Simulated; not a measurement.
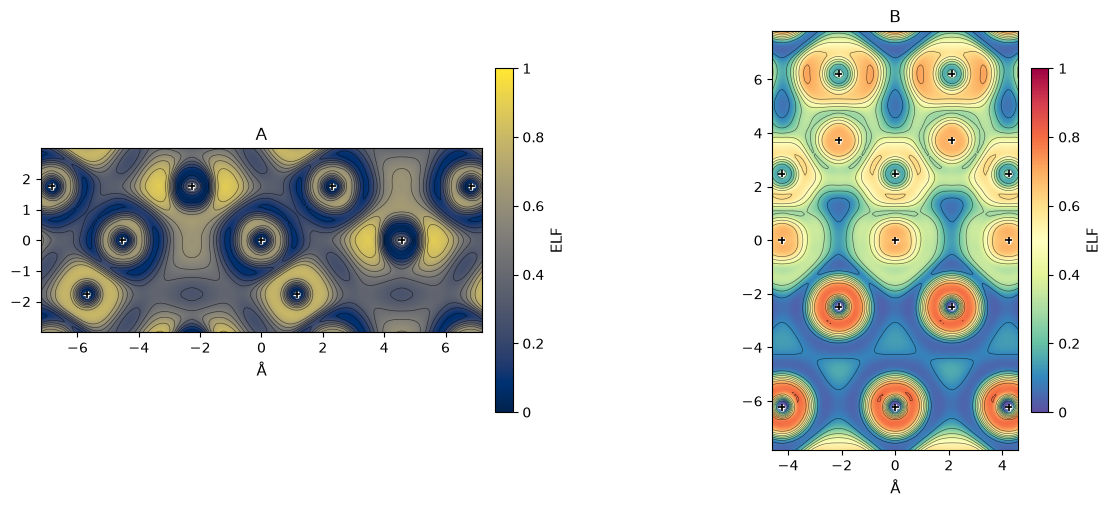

The ELF of 2 systems, each on a plane through atoms (crosses mark nuclei in the plane).

All numbers below come from Kohn-Sham DFT of a periodic cell, PBEsol, built-in PAW.

System 1: EuAsPt, the (100) plane of the conventional cell. Space group I4₁md; a cell that goes back to a database of computed crystals (as listed there, or changed since), not necessarily the ambient phase; computed pressure about −3 GPa in this cell; no Hubbard U on the f states and no spin–orbit coupling; spin-polarised.

System 2: Ti2AlC, the (110) plane of the conventional cell. Space group P6₃/mmc; a cell that goes back to a database of computed crystals (as listed there, or changed since), not necessarily the ambient phase; not relaxed (largest force 0.4 eV/Å); computed pressure about −3 GPa in this cell.

```xyz
8
Lattice="3.0574 0.0000 0.0000 -1.5287 2.6478 0.0000 0.0000 0.0000 13.6860" Properties=species:S:1:pos:R:3 pbc="T T T"
Ti    0.0000    1.7652    5.6932
Ti    1.5287    0.8826   12.5362
Ti    1.5287    0.8826    7.9927
Ti    0.0000    1.7652    1.1498
Al    1.5287    0.8826    3.4215
Al    0.0000    1.7652   10.2645
C     0.0000    0.0000    6.8430
C     0.0000    0.0000    0.0000
```

Which map belongs to which system?

Answer. Panel A is system 2, Ti2AlC: the plane holds Ti, Al and C. Ti–C (2.11 Å): the ELF peaks at about 0.75 in the valence shell of C, 0.7 Å from its nucleus, and is about 0.25 at the midpoint. Panel B is system 1, EuAsPt: the plane holds Pt, Eu and As. As–Pt (2.47 Å): the ELF is about 0.40 at the midpoint.

Run times: of two timed runs behind this (inputs of 6 to 8 atoms), the shorter took 7.2 s of wall time and the longer 6.6 min, on 2 to 4 threads of Arm Neoverse V1. Among them: PBEsol band structure, 6.6 min on 2 threads. Launch command of the longer: `dft run input.yaml --threads 2 --pin off --max-ram 5632MiB --backend cpu --events-out ev --progress --plain --runs-dir out`. The hosts were shared, so the times are rough. The program was a development build.
